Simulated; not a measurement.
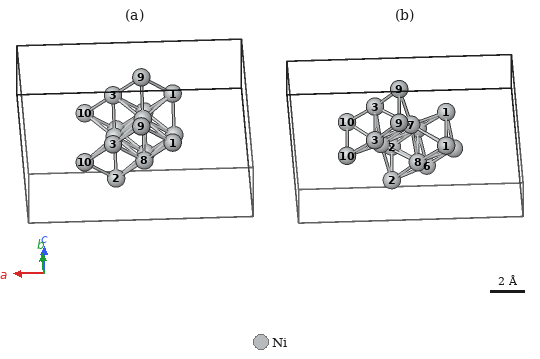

The structure of a wire of composition Ni before (left) and after (right) a relaxation, at one scale.

Style: ball-and-stick. Shown: the cell of the calculation, with the vacuum cut short, from a free direction.

Case: wire along [0 0 1], 10 atoms a period.

Computed with DFT PBE, scalar-relativistic, plane waves, PAW.

Input
```yaml
crystal:
  lattice:
    - [14.3, 0.0, 0.0]
    - [0.0, 14.6, 0.0]
    - [0.0, 0.0, 3.5184756903]
  atoms:
    - { symbol: Ni, position: [0.3154645617, 0.5602478714, 0.0], spin: 0.75 }
    - { symbol: Ni, position: [0.5615118128, 0.3192563858, 0.0], spin: 0.75 }
    - { symbol: Ni, position: [0.5615118128, 0.5602478714, 0.0], spin: 0.75 }
    - { symbol: Ni, position: [0.3154645617, 0.4397521286, 0.5], spin: 0.75 }
    - { symbol: Ni, position: [0.5615118128, 0.4397521286, 0.5], spin: 0.75 }
    - { symbol: Ni, position: [0.4384881872, 0.3192563858, 0.5], spin: 0.75 }
    - { symbol: Ni, position: [0.4384881872, 0.5602478714, 0.5], spin: 0.75 }
    - { symbol: Ni, position: [0.4384881872, 0.4397521286, 0.0], spin: 0.75 }
    - { symbol: Ni, position: [0.4384881872, 0.6807436142, 0.0], spin: 0.75 }
    - { symbol: Ni, position: [0.6845354383, 0.4397521286, 0.0], spin: 0.75 }
basis:
  ecutwfc: 420
kpoints:
  mp_grid: { grid: [1, 1, 15] }
hamiltonian:
  xc: pbe
scf:
  occupations: { method: gaussian, width: 0.05 }
output:
  forces: true
  stress: true
  eigenvalues: true
  populations: true
  write_density: true
  write_potential: true
  elf: true
  volumetric_format: npy
magnetization:
  spin_polarized: true
relax:
  adjacent_minimum: "off"
  f_tol: 0.02
  max_steps: 45
  cell: { fix: [a, b, alpha, beta, gamma], stress_tol: 0.03 }
```

Command:
```bash
dft run input.yaml --threads 4 --pin off --max-ram 11264MiB --backend cpu --events-out ev --progress --plain --runs-dir out
```

Question: What changed between the two?

Answer: The largest moves relative to the structure's centre, 0.81 Å, are those of Ni4, Ni6, Ni9 and Ni10. Along the periodic axis the drawn cell goes c 3.518 → 2.409 Å (−31.5 %). Some distances before and after: Ni1–Ni9 2.488 → 3.640 Å, Ni10–Ni10 3.518 → 2.409 Å, Ni5–Ni6 2.488 → 3.506 Å, Ni4–Ni7 2.488 → 3.505 Å. Near contacts open, among them: Ni1–Ni9 (2.49 → 3.64 Å), Ni2–Ni10 (2.49 → 3.64 Å), Ni3–Ni8 (2.49 → 3.39 Å), Ni4–Ni7 (2.49 → 3.50 Å). Bond angles that change, for instance: Ni4–Ni1–Ni7 60.0° → 93.3°, Ni8–Ni4–Ni8 90.0° → 58.6°, Ni1–Ni4–Ni8 120.0° → 88.7°. Over 12 accepted moves (15 points after the start) the energy falls by 3.054 eV per cell of the calculation. Largest force component: 1.3 eV/Å at the start, 0.0064 eV/Å at the end. The line search rejected the trial steps at points 11, 13 of the run, counted from 0. The SCF was repeated once at an unchanged geometry on a basis and grid sized afresh for the cell, which shifted the energy by 15.5 meV per cell of the calculation at most. The run took 21 min on 4 threads of Arm Neoverse V2, with other jobs on the host, peak memory 2.3 GiB.
